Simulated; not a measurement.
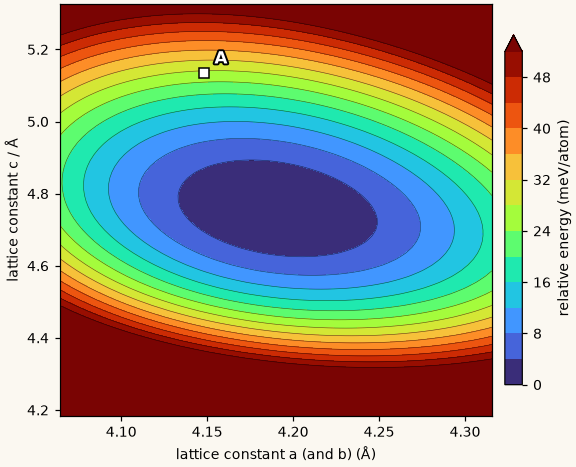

SrAlGeH (P3m1, No. 156; 4 atoms in the cell). The energy is mapped over the lattice constants a and c of the conventional cell. First axis: lattice constant a (and b). Second axis: lattice constant c. Nothing is relaxed (fractional coordinates fixed). Grid: 7 × 7 points. Points are written as (first, second). All energies are given in meV/atom relative to the lowest grid point. The calculation used DFT LDA, scalar-relativistic, plane waves, PAW. Settings: cutoff 520 eV, k-mesh 9×9×8 in the order of the run's cell vectors, gaussian smearing 0.05 eV, no spin polarisation.

In the figure: filled contours, one colour for all values above the top of the scale, the point A. Between grid points the surface is interpolated.

Question: Is A at rest? If not, where is it pushed?

Answer: A, at (4.148 Å, 5.136 Å), is not a stationary point. The computed force is 20 meV/atom for each Å towards larger values of lattice constant a (and b) and 130 meV/atom for each Å towards smaller values of lattice constant c.

Timing: the run behind this (4 atoms in its input) took 24 min on one thread of Arm Neoverse N1. Launch command: `dft run input.yaml --threads 1 --pin off --max-ram 2048MiB --backend cpu --events-out ev --progress --plain --runs-dir out`. The host was shared, so the time is rough. The program was a development build.
